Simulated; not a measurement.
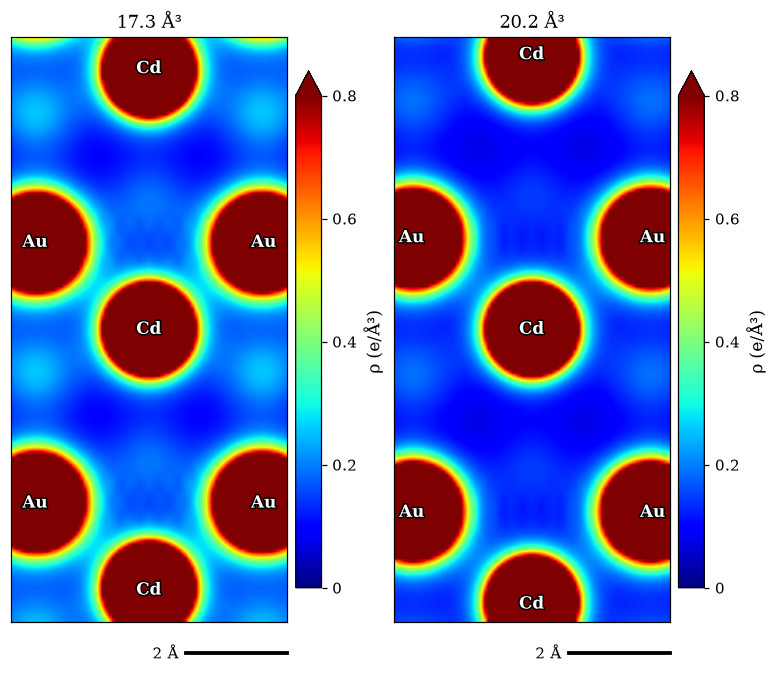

CdAu. The valence pseudo-density of cells scaled evenly to different volumes (given per atom above each panel), on the (110) plane of each (indices in the axes of the cell below), at one length scale and on one colour scale.

A structure from a database of computed crystals, not necessarily the ambient phase; computed without spin polarisation.

Theory: DFT PBEsol, scalar-relativistic, plane waves, PAW.

The density is the valence pseudo-density of a PAW calculation; it isn't the true density close to the nuclei.

The largest cell:

```
Cd Au
1.0
     3.13291    0.00000    0.00000
    -1.56645    2.71318    0.00000
     0.00000    0.00000    4.75969
Cd Au
1 1
Cartesian
  0.0000 0.0000 0.0000
  0.0000 1.8088 2.3798
```

| volume (Å³/atom) | Cd–Au contact in the plane (Å) | ρ at its midpoint (e/Å³) | pressure (GPa) | 
| --- | --- | --- | --- |
| 17.30 | 2.838 | 0.281 | 7.4 | 
| 19.25 | 2.940 | ? | ? | 
| 20.23 | 2.989 | 0.215 | −8.8 | 

What values belong in the row with question marks?

Answer. Over the known rows ln ρ falls by 1.77 per Å of Cd–Au distance (the line through the two), which gives 0.235 e/Å³ at 2.940 Å; the calculation gives 0.235 e/Å³. For the pressure, a straight line in volume between the neighbouring rows gives −3.4 GPa; the calculation gives −5.2, lower because pressure rises ever faster on compression.

Timing: 3 timed runs behind this (PBEsol single point; inputs of 2 atoms) took 9.4 to 11 s of wall time each, on one thread of Intel Xeon Gold 6455B (Sapphire Rapids). Launch command: `dft run input.yaml --threads 1 --pin off --max-ram 2048MiB --backend cpu --events-out ev --progress --plain --runs-dir out`. The hosts were shared, so the times are rough. The program was a development build.
